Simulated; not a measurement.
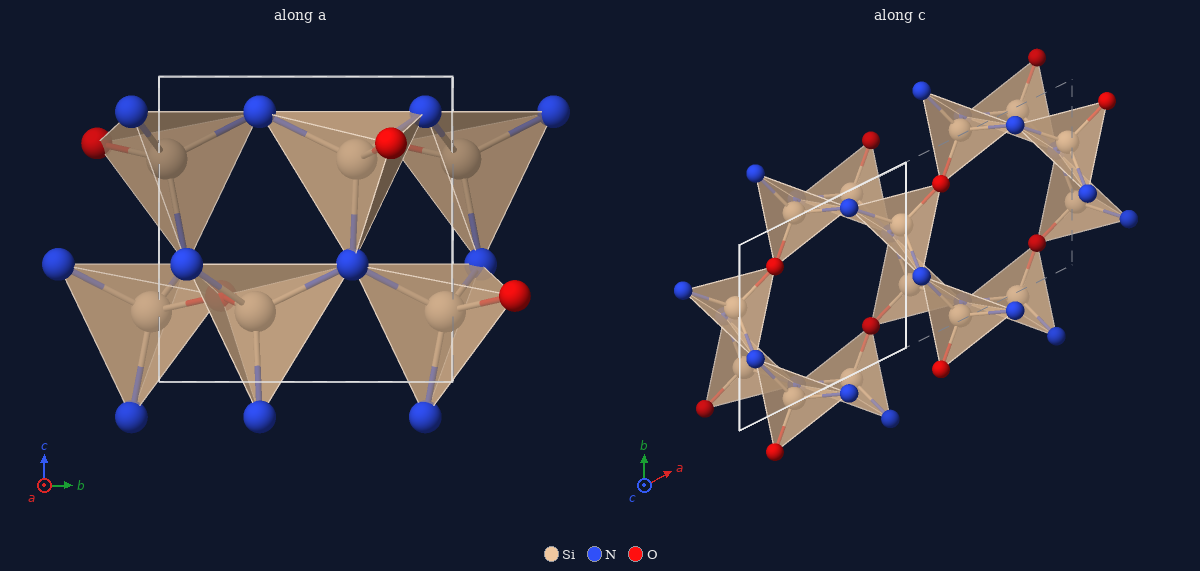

Polyhedral model, viewed along the a axis and along the c axis. The solid frame is a single simulation cell within a 2×1×1 block. Some neighbours outside the box are added.

The calculation's input:
```yaml
crystal:
  lattice:
    - [4.4433449962, -2.7500861938, 0.0]
    - [4.4433449962, 2.7500861938, 0.0]
    - [0.0, 0.0, 4.8558023146]
  atoms:
    - { symbol: Si, position: [0.3274606273, 0.0260742172, 0.7291044301] }
    - { symbol: Si, position: [0.6725393727, 0.9739257828, 0.2291044301] }
    - { symbol: Si, position: [0.0260742172, 0.3274606273, 0.2291044301] }
    - { symbol: Si, position: [0.9739257828, 0.6725393727, 0.7291044301] }
    - { symbol: "N", position: [0.3424436822, 0.0940574024, 0.3842387412] }
    - { symbol: "N", position: [0.6575563178, 0.9059425976, 0.8842387412] }
    - { symbol: "N", position: [0.0940574024, 0.3424436822, 0.8842387412] }
    - { symbol: "N", position: [0.9059425976, 0.6575563178, 0.3842387412] }
    - { symbol: O, position: [0.2107644707, 0.7892355293, 0.7805926474] }
    - { symbol: O, position: [0.7892355293, 0.2107644707, 0.2805926474] }
kpoints:
  mp_grid: { grid: [4, 4, 4] }
  band_path:
    path:
      - [0.0, 0.0, 0.0]
      - [0.5, 0.5, 0.0]
      - [0.6542337347, 0.3457662653, 0.0]
      - [0.3457662653, -0.3457662653, 0.0]
      - [0.0, 0.0, -0.5]
      - [0.3457662653, -0.3457662653, -0.5]
      - [0.6542337347, 0.3457662653, -0.5]
      - [0.5, 0.5, -0.5]
      - [0.5, 0.0, 0.0]
    npoints: 1
hamiltonian:
  xc: hse06
scf:
  occupations: { method: fixed }
  n_extra_bands: 6
output:
  forces: true
  stress: true
  eigenvalues: true
```
Run as:
```sh
dft run input.yaml --threads 4 --pin off --max-ram 6451MiB --backend cpu --events-out ev --progress --plain --runs-dir out
```

Electronic-structure method: DFT, HSE06, plane waves, PAW. Parameters: a kinetic-energy cutoff of 420 eV, k-point mesh 4×4×4, no spin polarisation.

Predict the gap.

Answer. An insulator at this level, with a gap of 6.61 eV, direct.

What is the computed pressure?

Answer. The computed pressure is -0.2 GPa (stretched: it would shrink).

The initial geometry was a structure listed in the Materials Project. Earlier steps of the study, as a rule a relaxation of our own, may have changed the cell and positions, so they can lie some per cent off the listed ones. It was run through an electronic-structure code as a DFT input.

Cost: the HSE06 single point behind this (10 atoms in its input) took 40 s of wall time on 4 threads of AMD EPYC 9B45 (Zen 5), with a peak memory of 2.2 GiB. The host was shared, so the time is rough. The program was a development build.
